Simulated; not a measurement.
System: HfN.

```
Hf N
1.0
     3.13391    0.00000    0.00000
    -1.56695    2.71404    0.00000
     0.00000    0.00000    5.41677
Hf N
2 2
Direct
  0.33333 0.66667 0.25000
  0.66667 0.33333 0.75000
  0.00000 0.00000 0.50000
  0.00000 0.00000 0.00000
```

Space group P6₃/mmc; a cell that goes back to a database of computed crystals (as listed there, or changed since), not necessarily the ambient phase; computed pressure about −2 GPa in this cell.

These are results of Kohn-Sham DFT of a periodic cell, PBEsol, all-electron PAW datasets made for the crystal, not measurements.

Question: Predict the electron localisation function between the atoms.

Answer: Hf–N (2.26 Å): the ELF peaks at about 0.80 in the valence shell of N, 0.7 Å from its nucleus, and drops to about 0.15 between the two atoms (no shared electron pair shows on this line).

Question: Metal or insulator at this level of theory?

Answer: It is gapless in this calculation (a metal or semimetal).

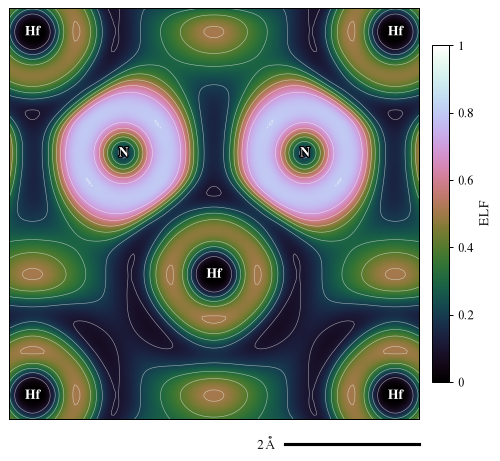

Computed electron localisation function on the (110) plane of the conventional cell. 

Cost: the run behind this (4 atoms in its input) took 14 s of wall time on 2 threads of Arm Neoverse V1, with a peak memory of 0.77 GiB. Launch command: `dft run input.yaml --threads 2 --pin off --max-ram 8192MiB --backend cpu --events-out ev --progress --plain --runs-dir out`. The host was shared, and the program was a development build.
